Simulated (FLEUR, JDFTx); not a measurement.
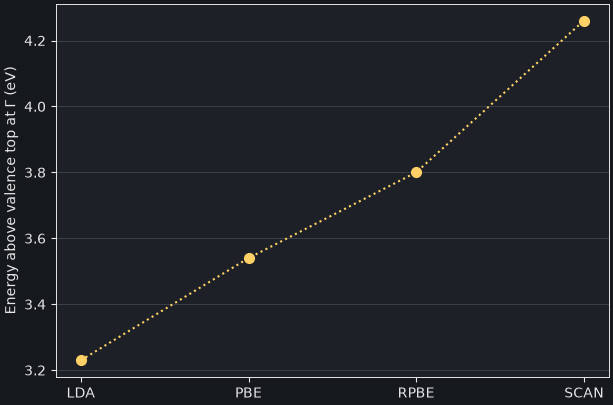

Lowest conduction level at Γ, counted from the valence-band top at Γ, by several methods on one cell of rocksalt NaI, space group Fm-3m, 2 atoms in the primitive cell, volume scaled by a factor 1.04; cubic a = 6.558 Å. All runs are without spin-orbit coupling and carry no moments.

```csv
method,program,Γ (eV)
LDA,JDFTx,3.23
PBE,JDFTx,3.54
RPBE,JDFTx,3.80
SCAN,FLEUR,4.26
```

**Estimate the r2SCAN values. It was run as: r2SCAN, SG15-PBE-1.2 with smoothed tails, 5×5×5 k mesh, 1088 eV cutoff, Fermi-Dirac smearing of 0.05 eV (JDFTx 1.7.0 (patched build)).**

A meta-GGA of this kind opens the gap over the LDA and GGA values shown, the highest of which is 3.80 eV (RPBE) at Γ. r2SCAN gives 4.30 eV at Γ, which is +0.76 eV from PBE at Γ.

**How do the methods rank at Γ?**

From low to high: LDA 3.23, PBE 3.54, RPBE 3.80, SCAN 4.26, r2SCAN 4.30 eV. Too close to rank are SCAN against r2SCAN (different programs, potentials, meshes and cutoffs).

Settings. LDA: PseudoDojo-SR-LDA-0.4.1-standard with smoothed tails, 7×7×7 k mesh, 1197 eV cutoff, Fermi-Dirac smearing of 0.05 eV (JDFTx 1.7.0 (patched build)). PBE: PseudoDojo-SR-PBE-0.5-standard, 7×7×7 k mesh, 1197 eV cutoff, Fermi-Dirac smearing of 0.05 eV (JDFTx 1.7.0 (patched build)). RPBE: PseudoDojo-SR-PBE-0.5-standard, 7×7×7 k mesh, 1197 eV cutoff, Fermi-Dirac smearing of 0.05 eV (JDFTx 1.7.0 (patched build)). SCAN: all-electron, 7×7×7 k mesh, Fermi-Dirac smearing of 0.05 eV (FLEUR).

These are five of the 8 methods that were run on this cell. The runs come from different programs and meshes, which adds differences of its own. Spin-orbit coupling is left out, which matters for I. LDA, GGA and most meta-GGA functionals understate gaps. RPBE and r2SCAN: the potentials were made for another functional. SCAN: the meta-GGA is that of a development version, with a GGA for the radial functions and cores and without core tails. r2SCAN: the k mesh is coarse.

Wall-clock times with 2 atoms in the input: SCAN equation of state in FLEUR, 63 s on one thread, on Arm Neoverse V2. The hosts were shared with other jobs.
